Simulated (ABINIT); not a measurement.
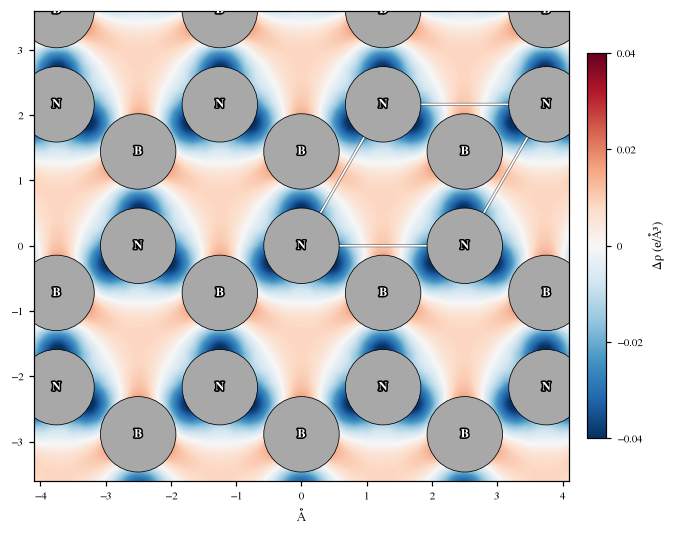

BN. Difference of the valence pseudo-densities of two functionals at the same geometry, on the (111) plane of the calculation cell: PBEsol less r2SCAN.

Space group R3m; a cell that goes back to a database of computed crystals (as listed there, or changed since), not necessarily the ambient phase.

Both computed with ABINIT (plane waves, PAW), on the same k-point mesh. Grey discs cover the atomic cores.

```
N B
1.0
     1.25112    0.72234    3.37293
    -1.25112    0.72234    3.37293
     0.00000   -1.44467    3.37293
N B
1 1
Direct
  0.66724 0.66724 0.66724
  0.00033 0.00033 0.00033
```

Where does the change of functional move the electrons?

Answer. Against r2SCAN, PBEsol gives less density around N (−0.015 e/Å³ on average at 0.8 Å from the nucleus) and a change of −0.032 e/Å³ at the midpoint of B–N.

Wall-clock times with 2 atoms in the input: PBEsol band structure, 56 s; r2SCAN band structure, 4.7 min. They ran on one thread of Arm Neoverse V1. Launch command: `abinit run.abi > log 2>&1`. Each time covers all that its run computed. The hosts were shared with other jobs, which can slow a run.
